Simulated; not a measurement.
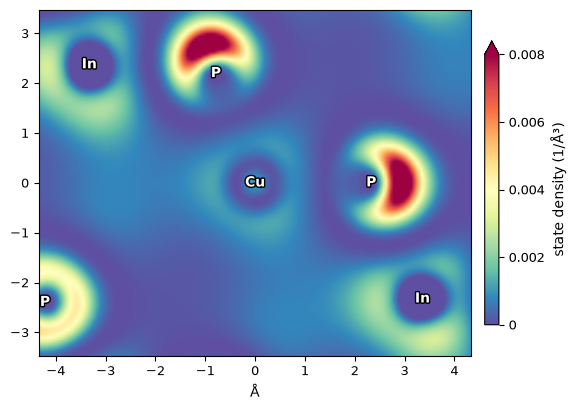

Figure 1: Cu on an indium site in InP (54-site supercell, relaxed). Density of the Kohn–Sham states between +0.42 and +0.51 eV from the Fermi level, scaled to one electron: a map on a plane through the defect site (centre) and two of its neighbours; periodic copies of the defect may show near the edges.

Host space group F-43m; k mesh 1×1×1 (Γ alone, too coarse to place levels well against the band edges), Gaussian smearing of 0.05 eV; spin-polarised. The defect started at one place with small seeded moments; other sites and spin states weren't tried.

The calculation used DFT PBE, scalar-relativistic, plane waves, PAW.

In a PAW calculation such maps are meaningful between the atoms, not at the nuclei.

Describe this state.

Answer. The summed density of these states is spread over much of the cell: about 10 % lies on the five atoms within 2.4 Å of the site, out of 54. Shares are sums over atomic cells sized by the Bader volumes. Projected on a minimal set of atomic orbitals, a measure other than the cells, its character is In 5s (55 %) and P 3s (40 %). The window holds 2 spin-orbitals, empty. The perfect supercell's gap on this k mesh is 0.7 eV (semilocal functionals narrow gaps, and a coarse mesh can miss the band edges).

Run times: 21 s (state densities), 9.3 s (perfect supercell) and 3.8 min (neutral defect), on 8 threads of Intel(R) Xeon(R) Platinum 8259CL CPU @ 2.50GHz (Skylake/Cascade Lake), on a shared host.
